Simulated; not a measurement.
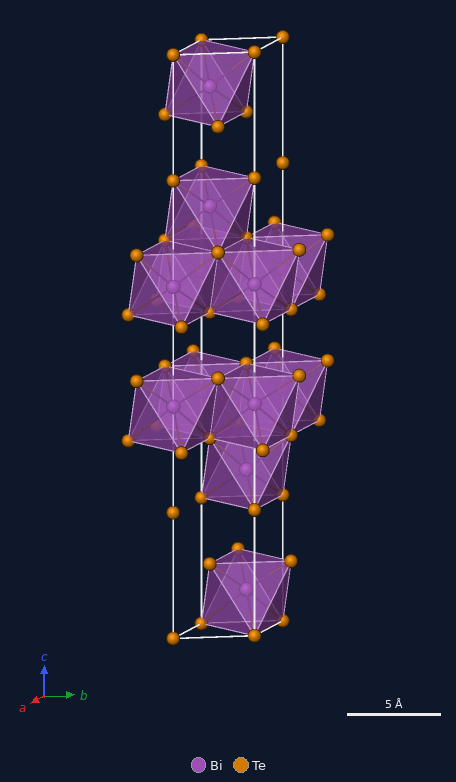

**Figure 1.** The starting structure (polyhedral view of the cell 3 times as large as that of the calculation, set on its symmetry axes, seen slightly off an axis; polyhedra are completed across the faces of the cell).

## Geometry relaxation, with input and output: Bi2Te3

System: Bi2Te3 (R-3m, 5 atoms in the cell).
Method: DFT PBE, scalar-relativistic, plane waves, PAW, no spin polarisation.

The structure derives from an entry of the Crystallography Open Database.

### Input
```yaml
crystal:
  lattice:
    - [2.2240699007, 1.2840673558, 10.6836062791]
    - [-2.2240699007, 1.2840673558, 10.6836062791]
    - [0.0, -2.5681347117, 10.683606279]
  atoms:
    - { symbol: Bi, position: [0.3974180604, 0.3974180604, 0.3974180604] }
    - { symbol: Bi, position: [0.6025819396, 0.6025819396, 0.6025819396] }
    - { symbol: Te, position: [0.0, 0.0, 0.0] }
    - { symbol: Te, position: [0.2156238352, 0.2156238352, 0.2156238352] }
    - { symbol: Te, position: [0.7843761648, 0.7843761648, 0.7843761648] }
basis:
  ecutwfc: 420
kpoints:
  mp_grid: { grid: [9, 9, 9] }
hamiltonian:
  xc: pbe
scf:
  occupations: { method: gaussian, width: 0.02 }
output:
  forces: true
  stress: true
  eigenvalues: true
  write_density: true
  write_potential: true
  elf: true
  volumetric_format: npy
relax:
  adjacent_minimum: "off"
  f_tol: 0.005
  max_steps: 80
  cell: { stress_tol: 0.05 }
```

Machine: 2 threads of Intel Xeon @ 2.50GHz (Skylake/Cascade Lake), 12 GiB of memory available, shared host.

Command:
```bash
dft run input.yaml --threads 2 --pin off --max-ram 5120MiB --backend cpu --events-out ev --progress --plain --runs-dir out
```

### Output
```
basis.fft_grid_basis auto: the FFT boxes are laid along the combinations [[1, -1, 0], [0, 1, 0], [0, -1, 1]] of the cell's own vectors, 4.448, 10.988 and 4.448 Å long. The dense box has 30×75×30 points. Along the cell's own vectors, as sized, it would have 75×75×75, 6.25 times as many. Of the 12 symmetry operations that the crystal satisfies within crystal.symmetry.tolerance (time reversal apart; of a slab, those that keep its plane) the dense box along the cell's own vectors carries 12, and the one as laid loses 8 of those. basis.fft_grid_basis: typed keeps the cell's own vectors: state it where this run's energies or levels are differenced outside the engine with another run's, or held beside a run that keeps those vectors. Those combinations have planes normal to reciprocal vector 3, as the cell's own vectors have. Each planar average written beside output.write_density, output.write_potential has a row for each plane of the box: 30. The volumetric files lie along those combinations, not along the cell's own vectors: a cube or XSF file states them, and fields.json those of NumPy files.
Engine: dft, x86_64-unknown-linux-gnu
Pseudopotentials: kind: paw
Pseudopotential: Bi, paw, valence charge 15, recommended cutoff 420 eV (normal), Bi.paw
Pseudopotential: Te, paw, valence charge 16, recommended cutoff 420 eV (normal), Te.paw
Functional definition: PBE
  parameter kappa = 0.804
  parameter beta = 0.06672455060314922
  exchange = pbe_x(kappa = kappa, mu = beta*pi^2/3)
  correlation = pbe_c(beta = beta)
Crystal: 5 atoms, lattice volume = 183.065 Å³
Basis set: ecut = 420 eV, 3599 PW (Γ), FFT grids on a1−a2, a2, −a2+a3, exchange–correlation on 60×150×60 points (8 copies of the dense FFT grid, shifted against one another)
Bands: 47, of which v1, the nominal top of the filled ones, is band 39 counted from 1 (38 counted from 0)
Symmetry: 12 space group operations
Space group: R-3m (ITA 166), of the structure as read, at distance tolerance 5.7e-5 Å
k-points: 85 of 729
Non-local potential: Bi, projectors of the file, l = 0: 2, l = 1: 2, l = 2: 2, l = 3: 2
Non-local potential: Te, projectors of the file, l = 0: 2, l = 1: 2, l = 2: 2, l = 3: 2
PAW form: soft (Blöchl's): semilocal exchange-correlation on the pseudo side does not see the compensation charge
PAW one-centre angular grid: Bi, 590 points (default); XC on 64 Gauss nodes
PAW one-centre angular grid: Te, 590 points (default); XC on 64 Gauss nodes
Initial density: superposition of atomic densities (neutral atoms: chi_scale 0, normalization atom), corrected by the library's trained network
Initial wavefunctions: pseudopotential atomic-orbital guess
Functional: x = pbe(κ = 0.804, μ = 0.2195149727645171), c = pbe(β = 0.06672455060314922)
SCF iter   1: F=—  HF=-45734.180902 eV  |F-HF|=—  |Δ(HF+E_count)|=         —  Δρ=1.18e-3  dr2=6.27e-3  ethr=1.77e-3  ⟨swp⟩=9.1  Hψ=17464  notcnv=0  defer=1
preconditioner: auto → Resta (q_TF=auto, 2.367 Å⁻¹)  ε∞=4.1  [insulator: Δε(μ)=0.536 eV  Ē_g=8.249 eV  σ=0.020 eV  W_gap=1.00  n_scr=44 (ndim 8)  ℏωp=14.5 eV  f_vac=0.037  D(μ)=0.00/eV (n_scr^D=0)  ε∞_Penn≈4.1]
SCF iter   2: F=—  HF=-45734.177381 eV  |F-HF|=—  |Δ(HF+E_count)|=   3.52e-3  Δρ=5.91e-4  dr2=1.78e-3  ethr=8.03e-6  ⟨swp⟩=2.8  Hψ=8716  notcnv=0  defer=127
SCF iter   3: F=—  HF=-45734.177394 eV  |F-HF|=—  |Δ(HF+E_count)|=   1.29e-5  Δρ=3.46e-4  dr2=2.32e-4  ethr=2.28e-6  ⟨swp⟩=1.8  Hψ=4181  notcnv=0  defer=127
SCF iter   4: F=—  HF=-45734.177563 eV  |F-HF|=—  |Δ(HF+E_count)|=   1.69e-4  Δρ=1.37e-4  dr2=3.55e-5  ethr=2.97e-7  ⟨swp⟩=2.0  Hψ=5906  notcnv=0  defer=127
SCF iter   5: F=—  HF=-45734.177742 eV  |F-HF|=—  |Δ(HF+E_count)|=   1.79e-4  Δρ=5.74e-5  dr2=6.77e-6  ethr=4.55e-8  ⟨swp⟩=2.0  Hψ=5056  notcnv=0  defer=127
SCF iter   6: F=—  HF=-45734.177748 eV  |F-HF|=—  |Δ(HF+E_count)|=   6.07e-6  Δρ=9.59e-6  dr2=2.91e-7  ethr=8.68e-9  ⟨swp⟩=2.0  Hψ=5907  notcnv=0  defer=127
SCF iter   7: F=-45734.177749 eV  HF=-45734.177749 eV  |F-HF|=7.92e-9  |Δ(HF+E_count)|=   4.15e-7  Δρ=2.59e-6  dr2=2.67e-8  ethr=1.28e-10  ⟨swp⟩=16.3  Hψ=33066  notcnv=0
SCF 1 converged in 7 iterations: F = -45734.177749 eV  dr2 = 2.67e-8
  greatest PAW one-centre occupation: 0.998 electrons in one spin orbital (limit 2), on the Te atom at site 4 (counted from 0), in its partial waves of l = 2
relax step   1: F+E_penalty+E_count = -45734.17774864 eV  Δ(F+E_penalty+E_count) = +0.000e0 eV  max|allowed force component| = 1.835e-4 eV/Å  Δτ_max = 0.0000 Å  P = -0.000 GPa  Ω = 183.065 Å³  (7 SCF iters, dr2 threshold 1.00e-7 eV, accepted)
Initial density: handed on by an earlier stage of this run
Initial wavefunctions: pseudopotential atomic-orbital guess (no wavefunctions were taken with the density)
iter 1 solved again at ethr=3.57e-7 eV; its pass at ethr=3.10e-3 eV (dr2=2.78e-4 eV) is discarded
SCF iter   1: F=—  HF=-45734.177606 eV  |F-HF|=—  |Δ(HF+E_count)|=         —  Δρ=3.01e-6  dr2=3.03e-8  ethr=3.57e-7  ⟨swp⟩=3.8  Hψ=28734  notcnv=0
eigensolver tolerance schedule: the retry pair's looser diagonalisation over-reported the residual by 9174.39 of it (diagonalisation noise at an unbounded share of the residual, at the tolerance the schedule requests for it); recorded, not acted on — ethr = c·dr2/N_el stays at c = 1.0e-1
preconditioner: auto → Resta (q_TF=auto, 2.367 Å⁻¹)  ε∞=4.1  [insulator: Δε(μ)=0.523 eV  Ē_g=8.250 eV  σ=0.020 eV  W_gap=1.00  n_scr=44 (ndim 8)  ℏωp=14.5 eV  f_vac=0.038  D(μ)=0.00/eV (n_scr^D=0)  ε∞_Penn≈4.1]
SCF iter   2: F=—  HF=-45734.177749 eV  |F-HF|=—  |Δ(HF+E_count)|=   1.43e-4  Δρ=1.78e-6  dr2=9.52e-9  ethr=3.89e-11  ⟨swp⟩=3.7  Hψ=10772  notcnv=0
SCF iter   3: F=—  HF=-45734.177749 eV  |F-HF|=—  |Δ(HF+E_count)|=   7.17e-9  Δρ=9.66e-7  dr2=3.86e-9  ethr=1.22e-11  ⟨swp⟩=2.0  Hψ=6444  notcnv=0
SCF iter   4: F=—  HF=-45734.177749 eV  |F-HF|=—  |Δ(HF+E_count)|=   5.13e-9  Δρ=5.05e-7  dr2=1.59e-9  ethr=4.95e-12  ⟨swp⟩=2.0  Hψ=5170  notcnv=0
SCF iter   5: F=—  HF=-45734.177749 eV  |F-HF|=—  |Δ(HF+E_count)|=  4.95e-10  Δρ=2.36e-7  dr2=6.08e-10  ethr=2.04e-12  ⟨swp⟩=2.0  Hψ=4756  notcnv=0
SCF iter   6: F=-45734.177749 eV  HF=-45734.177749 eV  |F-HF|=2.91e-11  |Δ(HF+E_count)|=  7.28e-11  Δρ=1.65e-7  dr2=4.20e-11  ethr=1.00e-12  ⟨swp⟩=6.0  Hψ=20492  notcnv=0
SCF 2 converged in 6 iterations: F = -45734.177749 eV  dr2 = 4.20e-11
relax step   2: F+E_penalty+E_count = -45734.17774865 eV  Δ(F+E_penalty+E_count) = -1.278e-8 eV  max|allowed force component| = 1.805e-4 eV/Å  Δτ_max = 0.0000 Å  P = -0.000 GPa  Ω = 183.065 Å³  stress off target by 2.07e-3 GPa  SCF on the basis re-selected at this cell (its energy is not comparable with the rows above)  (6 SCF iters)
```

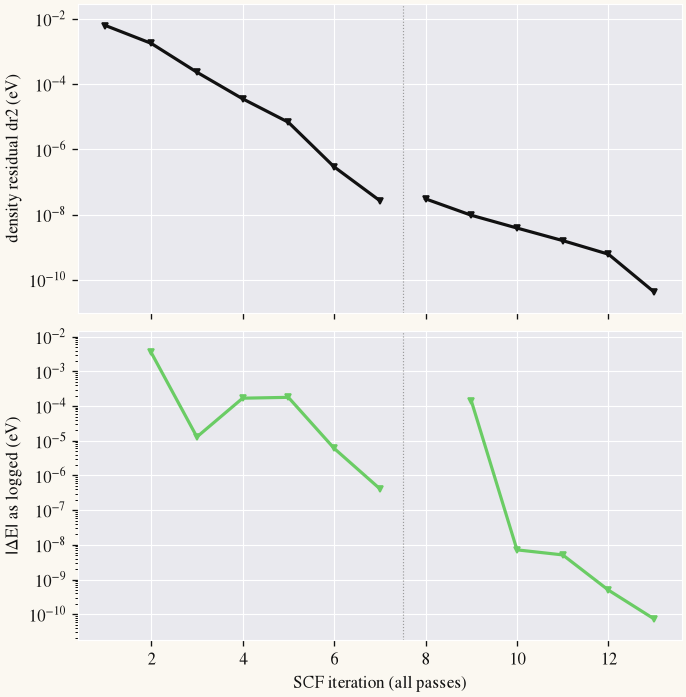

**Figure 2.** Convergence of the self-consistent field: density residual dr2 and size of the energy change against the SCF iteration. The dotted lines part the SCF passes of the relaxation: geometry steps, rejected trials and re-solves on a re-selected basis. The passes take 7 and 6 iterations.

```
basis re-selected at this cell: Δ(F+E_penalty+E_count) = -1.278e-8 eV, ΔP = -0.000 GPa vs the last step (what re-selecting the basis moved, of the pressure what is left beyond the Pulay correction that the steps carried, after the strain that the cell walked since its last selection, with what the two solves' SCF thresholds leave and, on support functions, any second-order correction that the steps lacked; it is no measure of the basis error at this ecutwfc). This SCF's stress stands 2.07e-3 GPa from its target on what of the cell is left free (relax.cell.stress_tol is 5.00e-2 GPa) and its largest allowed force component is 1.81e-4 eV/Å (relax.f_tol is 5.00e-3 eV/Å): within both
SCF converged after 6 iterations
Free energy (F): -45734.177749 eV
Harris-Foulkes:  -45734.177749 eV  (|F-HF|=2.91e-11)
Internal energy: -45734.177749 eV  (E = F + TS)
E sigma→0 (E₀):  -45734.177749 eV
Fermi energy:    8.175082 eV
--- Per-component energies (eV) ---
  E_band       = -1070.904246
  E_kinetic    = 1141.550863
  E_local      = -7453.428284  (includes V_loc(G=0)·N_el)
  E_nonlocal   = 191.626859
  E_hartree    = 3680.501767
  E_xc         = -675.015014
  E_vxc        = -599.858548  (∫ρ·V_xc dr)
  E_paw        = -35312.593905  (= ΣΔE_a)
  E_vpaw       = -1711.797666  (= ΣTr[D̂ρ^β])
  E_aug_tail   = -0.001426  (compensation charges beyond the density's cutoff)
  E_ewald      = -7306.818609
  E_smearing   = -0.000000  (= −TS)
  E_closure    = 0.000000  (closes the sum)
  Σ components = -45734.177749   (vs F -45734.177749, Δ=0.00e0)
--- Forces (eV/Å), atoms counted from 1 ---
  atom   1  Bi     0.00000000     0.00000000    -0.00018054
  atom   2  Bi     0.00000000    -0.00000000     0.00018054
  atom   3  Te     0.00000000     0.00000000    -0.00000000
  atom   4  Te     0.00000000     0.00000000    -0.00010511
  atom   5  Te     0.00000000    -0.00000000     0.00010511
  max |Σ_I F_I| component: 5.42e-20 eV/Å
--- Stress (GPa, compression-positive) ---
        0.000454       0.000000       0.000000
        0.000000       0.000454       0.000000
        0.000000       0.000000      -0.002073
  P = ⅓ Tr σ = -0.0004 GPa (-0.004 kbar)
--- Band table (eV; the first three rows and the last of 85) ---
  k-point 0: bands = ["-28.3888", "-28.3888", "-28.3886", "-28.3886", "-28.3768", "-28.3768", "-28.3758", "-28.3758", "-28.3710", "-28.3710", "-28.2452", "-28.2384", "-28.2384", "-28.2093", "-28.2093", "-15.0205", "-15.0205", "-15.0191", "-15.0191", "-15.0141", "-15.0131", "-15.0104", "-15.0104", "-15.0093", "-15.0093", "-4.8576", "-4.3046", "-2.8407", "-0.8073", "-0.1098", "6.1199", "6.1764", "6.4967", "6.4967", "6.6346", "6.6346", "7.3143", "7.3143", "7.9137", "8.4365", "9.0121", "9.0121", "9.9751", "10.1793", "10.1793", "13.1442", "14.0216"]
  k-point 1: bands = ["-28.3888", "-28.3887", "-28.3886", "-28.3884", "-28.3769", "-28.3769", "-28.3758", "-28.3758", "-28.3710", "-28.3709", "-28.2451", "-28.2385", "-28.2385", "-28.2093", "-28.2091", "-15.0213", "-15.0198", "-15.0193", "-15.0180", "-15.0135", "-15.0125", "-15.0110", "-15.0105", "-15.0098", "-15.0092", "-4.7555", "-4.2138", "-2.7785", "-0.8748", "-0.2370", "5.4922", "5.5878", "6.1373", "6.3358", "6.6261", "6.8995", "7.2183", "7.2403", "7.4779", "9.0568", "9.3640", "9.4966", "9.8910", "10.2127", "10.4726", "12.9925", "13.3813"]
  k-point 2: bands = ["-28.3888", "-28.3885", "-28.3885", "-28.3881", "-28.3770", "-28.3769", "-28.3760", "-28.3757", "-28.3708", "-28.3708", "-28.2450", "-28.2386", "-28.2385", "-28.2092", "-28.2089", "-15.0236", "-15.0220", "-15.0169", "-15.0155", "-15.0134", "-15.0116", "-15.0109", "-15.0100", "-15.0095", "-15.0086", "-4.4549", "-3.9534", "-2.6127", "-1.1241", "-0.5924", "4.6283", "5.0453", "5.4129", "5.6854", "6.1976", "6.5872", "7.1466", "7.2726", "7.5766", "9.1449", "9.6075", "9.6968", "10.4549", "10.5673", "11.5090", "12.2896", "13.5740"]
  k-point 84: bands = ["-28.3888", "-28.3887", "-28.3886", "-28.3884", "-28.3769", "-28.3769", "-28.3758", "-28.3758", "-28.3710", "-28.3709", "-28.2451", "-28.2385", "-28.2385", "-28.2093", "-28.2091", "-15.0213", "-15.0198", "-15.0193", "-15.0180", "-15.0134", "-15.0125", "-15.0110", "-15.0105", "-15.0098", "-15.0092", "-4.6981", "-4.3317", "-2.5826", "-1.2424", "0.0148", "5.4535", "5.7334", "6.2091", "6.3589", "6.3787", "6.4646", "7.3764", "7.4629", "7.7960", "8.7670", "9.2549", "9.3179", "10.0761", "10.2678", "10.6208", "13.1112", "13.4355"]
--- Relaxed structure (1 steps of the walk, 1 accepted, 1 SCFs on fresh bases) ---
  F+E_penalty+E_count = -45734.17774865 eV   max|allowed force component| = 1.805e-4 eV/Å   (the final SCF, on the basis selected at the relaxed cell)
  cell:  # Å, volume = 183.0650 Å³
    - [2.2240699006719784, 1.2840673556941766, 10.683606279085335]
    - [-2.2240699006719784, 1.2840673556941766, 10.683606279085335]
    - [0.0, -2.568134711854358, 10.683606279029327]
  atoms:
    - { symbol: Bi, position: [0.3974180604, 0.3974180604, 0.39741806039999994] }
    - { symbol: Bi, position: [0.6025819396000001, 0.6025819396000001, 0.6025819396] }
    - { symbol: Te, position: [0.0, 0.0, 0.0] }
    - { symbol: Te, position: [0.21562383520000003, 0.21562383520000003, 0.21562383519999997] }
    - { symbol: Te, position: [0.7843761648, 0.7843761648, 0.7843761647999999] }
```

### Trajectory as extended XYZ (Å, eV, eV/Å), 2 frames, from step=1 to step=2
```
5
Lattice="2.2241 1.2841 10.6836 -2.2241 1.2841 10.6836 0.0000 -2.5681 10.6836" Properties=species:S:1:pos:R:3:forces:R:3 step=1 energy=-45734.17775 pressure_GPa=-0.00
Bi    0.0000    0.0000   12.7376    0.0000   0.0000  -0.0002
Bi    0.0000    0.0000   19.3132    0.0000   0.0000   0.0002
Te    0.0000    0.0000    0.0000    0.0000   0.0000   0.0000
Te    0.0000    0.0000    6.9109    0.0000   0.0000  -0.0001
Te    0.0000    0.0000   25.1399    0.0000   0.0000   0.0001
5
Lattice="2.2241 1.2841 10.6836 -2.2241 1.2841 10.6836 0.0000 -2.5681 10.6836" Properties=species:S:1:pos:R:3:forces:R:3 step=2 energy=-45734.17775 pressure_GPa=-0.00
Bi    0.0000    0.0000   12.7376    0.0000   0.0000  -0.0002
Bi    0.0000    0.0000   19.3132    0.0000   0.0000   0.0002
Te    0.0000    0.0000    0.0000    0.0000   0.0000   0.0000
Te    0.0000    0.0000    6.9109    0.0000   0.0000  -0.0001
Te    0.0000    0.0000   25.1399    0.0000   0.0000   0.0001
```

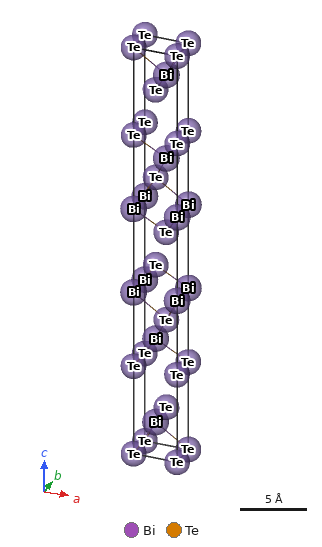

**Figure 3.** Isosurface of the valence charge density (pseudo) at 0.6 e/Å³ (purple), seen slightly off an axis. Sticks mark near contacts. The outline is the cell set on symmetry axes. At this value the density breaks into separate islands; it holds about 70 % of the electrons treated as valence (semicore included). It is pinched off along the Bi–Te (3.09 Å) and Bi–Te (3.29 Å) contacts. On the grid the lowest density along these lines, outside the cores, is 0.28 e/Å³ (Bi–Te, 3.09 Å) and 0.19 e/Å³ (Bi–Te, 3.29 Å). The plotted fields are those of the smooth pseudo-waves, so they aren't physical inside the PAW spheres.

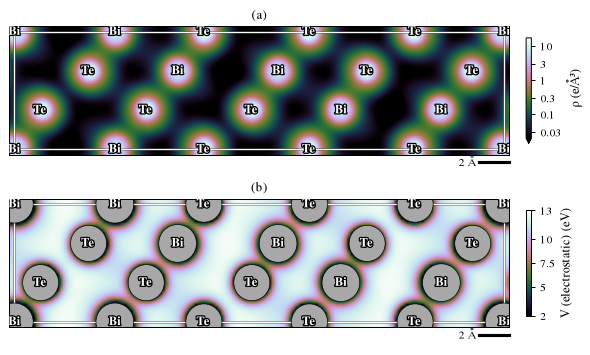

**Figure 4.** (a) valence charge density (pseudo); (b) electrostatic potential energy of an electron on the (110) plane of the conventional cell. Grey discs, where drawn, cover atomic cores. Bi–Te (3.09 Å): the density is about 0.28 e/Å³ at the midpoint. Bi–Te (3.29 Å): ρ is about 0.19 e/Å³ halfway. Away from the nuclei the density in this plane falls to 0.007 e/Å³ at its lowest. Outside the cores the potential energy rises away from the atoms and is highest about 3.0 Å from the nearest atoms; outside the discs it spans about 11 eV, and its zero is arbitrary.

### Key numbers

- outcome: converged
- space group (tolerance 0.01 Å): R-3m (166)
- electrons treated: 78
- free energy: −45734.1777 eV
- Fermi energy: 8.175 eV
- gap on the k-point mesh: 0.52 eV
- pressure: 0.00 GPa
- final volume: 183.07 Å³
- largest force (length of the vector) at the end: under 0.001 eV/Å
- final cell: a = 10.988 Å, b = 10.988 Å, c = 10.988 Å, α = 23.36°, β = 23.36°, γ = 23.36°
- wall time: 48 s (CPU time 94 s)
- peak memory: 0.88 GiB

### Remarks

Spin–orbit coupling is left out, which matters for Bi.
